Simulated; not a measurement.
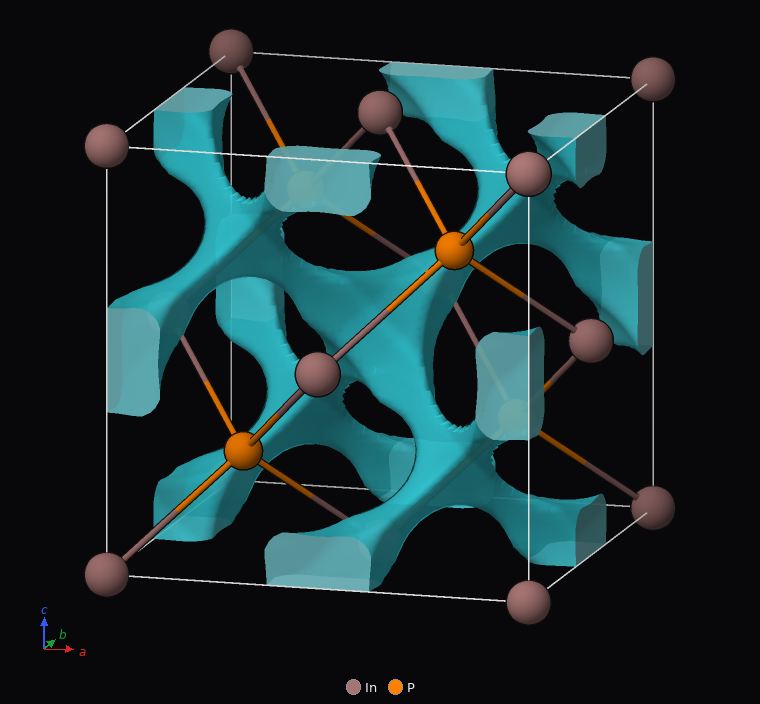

The teal surface encloses the points that the centre of a probe sphere of radius 0.80 Å can occupy in InP (F-43m, No. 216), computed on a grid of about 0.12 Å (1×1×1 cells shown, view slightly off an axis; pale faces close the region where the box cuts it).

Hard-sphere model; covalent radii (Cordero): In 1.42 Å, P 1.07 Å.

Source of the atomic positions: a calculation's input that goes back to an entry of the Crystallography Open Database (an earlier step may have relaxed or displaced it).

Space group F-43m (No. 216). a = 5.861 Å, b = 5.861 Å, c = 5.861 Å, α = 90.00°, β = 90.00°, γ = 90.00°
```csv
atom,site,symmetry,x,y,z
In,4a,-43m,0.0000,0.0000,0.0000
P,4c,-43m,0.2500,0.7500,0.7500
```

Do these regions connect?

Answer. Where they connect, they form a three-dimensional network.

What share of the cell can the probe's centre reach?

Answer. About 8 % of the volume (16 Å³ of 201.3 Å³).

Give the largest included and the largest free sphere.

Answer. The largest sphere that fits anywhere has a diameter of 2.94 Å; the largest that can travel through the crystal, about 1.9 Å.

How does the connectivity change as the probe shrinks?

Answer. Below a radius of about 0.97 Å the space forms a three-dimensional network. These are grid estimates, good to about 0.05 Å.

Cost: the LDA single point behind this (2 atoms in its input) took 1.6 s on one thread (processor not recorded). The program was a development build.
